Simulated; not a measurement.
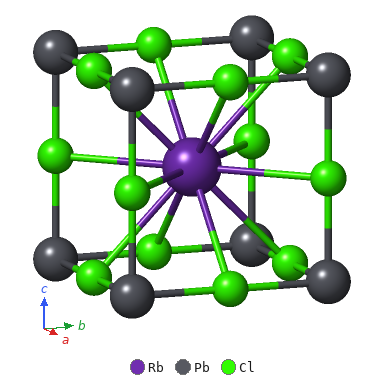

System: RbPbCl₃, space group Pm-3m (No. 221). The picture shows the cell.

Input file:
```
crystal:
  lattice:
    - [5.6175093145, 0.0, 0.0]
    - [0.0, 5.6175093145, 0.0]
    - [0.0, 0.0, 5.6175093145]
  atoms:
    - { symbol: Rb, position: [0.5, 0.5, 0.5] }
    - { symbol: Pb, position: [0.0, 0.0, 0.0] }
    - { symbol: Cl, position: [0.5, 0.0, 0.0] }
    - { symbol: Cl, position: [0.0, 0.5, 0.0] }
    - { symbol: Cl, position: [0.0, 0.0, 0.5] }
kpoints:
  mp_grid: { grid: [4, 4, 4] }
hamiltonian:
  xc: r2scan
scf:
  occupations: { method: fixed }
dielectric: {}
```

Launched with:
```bash
dft run input.yaml --threads 4 --pin off --max-ram 5529MiB --backend cpu --events-out ev --progress --plain --runs-dir out
```

How it was computed, with an electronic-structure code: Born effective charges by linear response at the zone centre, in units of the proton charge, Cartesian axes of the given cell; DFT, r2SCAN, plane waves, PAW. Level: r2SCAN, no spin polarisation.

periodic directions 3; potentials PAW; wave cutoff 500 eV; k mesh 4×4×4.

Predict the mean Born effective charge of each atom. The cases: Rb; Pb; Cl 1; Cl 2; Cl 3.

The largest in size is that of Pb, 3.88 e, and the charges add up to 0.00 e. Cl 1, Cl 2 and Cl 3 are equally anisotropic; for Cl 1: its diagonal components run from −3.76 to −0.69 e.

```tsv
atom	mean Born effective charge (e)	Born charge xx (e)	Born charge zz (e)
Rb	1.257	1.257	1.257
Pb	3.879	3.879	3.879
Cl 1	-1.712	-3.760	-0.688
Cl 2	-1.712	-0.688	-0.688
Cl 3	-1.712	-0.688	-3.760
```

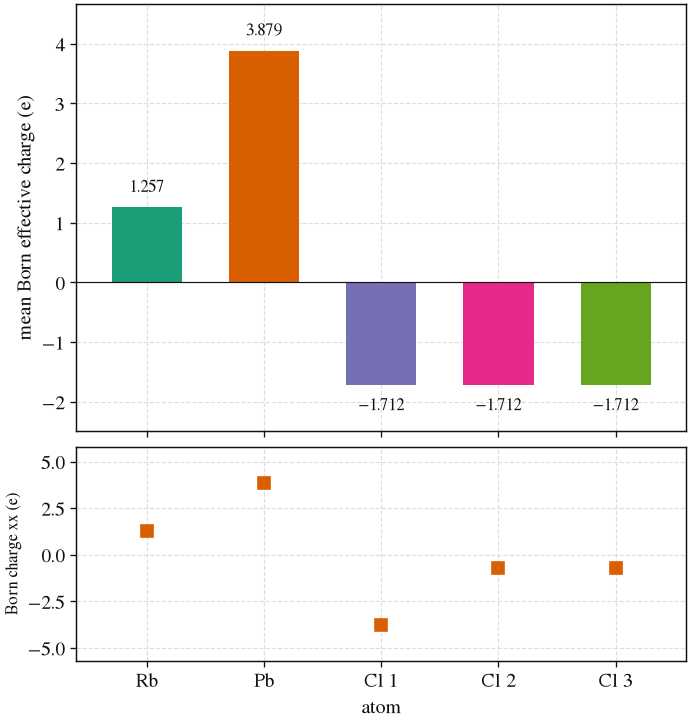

Keep in mind: response not fully shown to be converged on the k mesh.

Cost: the run behind this (5 atoms in its input) took 2.1 min on 4 threads of Arm Neoverse N1, with a peak memory of 1.8 GiB. The host was shared with other jobs. The program was a development build.
